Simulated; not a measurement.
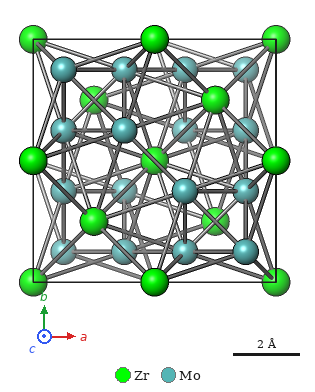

Starting structure of solid ZrMo$_{2}$ (a generated structure, set up in Fd-3m) (coarse preliminary run). The picture is a ball-and-stick view of the conventional cell (4 times the calculation's cell), seen along the c axis. Lengths and directions refer to the drawn axes.

Case: Hf → Zr, W → Mo on all its sites, cell and atoms relaxed.

Level of theory: DFT r2SCAN, scalar-relativistic, plane waves, PAW.

The input:
```yaml
crystal:
  lattice:
    - [0.0, 3.7081571305, 3.7081571305]
    - [3.7081571305, 0.0, 3.7081571305]
    - [3.7081571305, 3.7081571305, 0.0]
  atoms:
    - { symbol: Zr, position: [0.5, 0.5, 0.5] }
    - { symbol: Zr, position: [0.75, 0.75, 0.75] }
    - { symbol: Mo, position: [0.125, 0.125, 0.125] }
    - { symbol: Mo, position: [0.625, 0.125, 0.125] }
    - { symbol: Mo, position: [0.125, 0.125, 0.625] }
    - { symbol: Mo, position: [0.125, 0.625, 0.125] }
basis:
  ecutwfc: 500
kpoints:
  mp_grid: { grid: [6, 6, 6] }
hamiltonian:
  xc: r2scan
scf:
  occupations: { method: gaussian, width: 0.1 }
output:
  forces: true
  stress: true
  eigenvalues: true
relax:
  adjacent_minimum: "off"
  f_tol: 0.05
  max_steps: 60
  cell: { stress_tol: 0.5 }
```

Command:
```bash
dft run input.yaml --threads 1 --pin off --max-ram 2560MiB --backend cpu --events-out ev --progress --plain --runs-dir out
```

Question: Predict the outcome.

Answer: After 3 accepted moves (4 points after the start) the energy has fallen by 0.346 eV per cell of the calculation. All forces vanish by symmetry, so only the cell relaxes. The pressure goes from 15.85 to 0.19 GPa. The SCF was repeated once at an unchanged geometry on a basis and grid sized afresh for the cell, which shifted the energy by 4.5 meV per cell of the calculation at most. No atom moves by more than 0.005 Å relative to the cell. Cell: a = b = c 7.416 → 7.589 Å (+2.3 %). Volume +7.2 %. Near-neighbour distances that change, for instance: Zr1–Zr2 3.211 → 3.286 Å, Zr1–Mo3 3.075 → 3.146 Å, Mo3–Mo4 2.622 → 2.683 Å. The space group stays Fd-3m (No. 227). Cost: 58 s on 1 thread of Arm Neoverse V1, on a shared host, peak memory 0.69 GiB.

After the run, drawn alike:

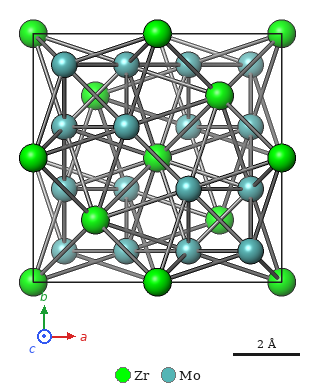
